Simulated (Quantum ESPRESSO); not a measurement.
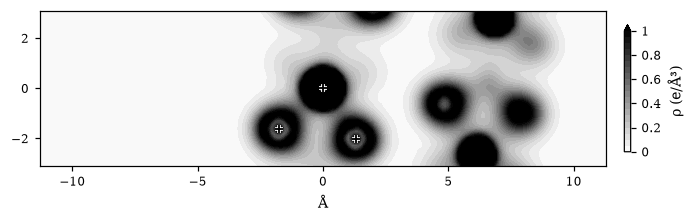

The valence pseudo-density on a plane through atoms (crosses mark nuclei in the plane).

The calculation used Kohn-Sham DFT of a periodic cell, PBEsol, GBRV 1.5 PBEsol in Quantum ESPRESSO 7.5.

Candidates:
A. MoS2, a = 3.18 Å, b = 3.18 Å, c = 21.67 Å, α = 90.00°, β = 90.00°, γ = 120.00°. Space group P-3m1; a cell that goes back to a database of computed crystals (as listed there, or changed since), not necessarily the ambient phase; computed pressure about −2 GPa in this cell.
B. TiSi, a = 3.63 Å, b = 4.24 Å, c = 3.80 Å, α = 90.00°, β = 90.00°, γ = 90.00°. Space group Cmmm; a cell that goes back to a database of computed crystals (as listed there, or changed since), not necessarily the ambient phase; computed pressure about −4 GPa in this cell.

> Which system is this?

Candidate A: MoS2 on the (111) plane of the conventional cell, which holds Mo and S. Mo–S (2.41 Å): ρ at the midpoint is about 0.61 e/Å³.

Run times: of two timed runs behind this (PBEsol single point; inputs of 2 to 6 atoms), the shorter needed 17 s of wall time and the longer 1.7 min, on 2 MPI ranks of Arm Neoverse V1 or Intel Xeon Platinum 8259CL (Skylake/Cascade Lake). The hosts were shared, so the times are rough.
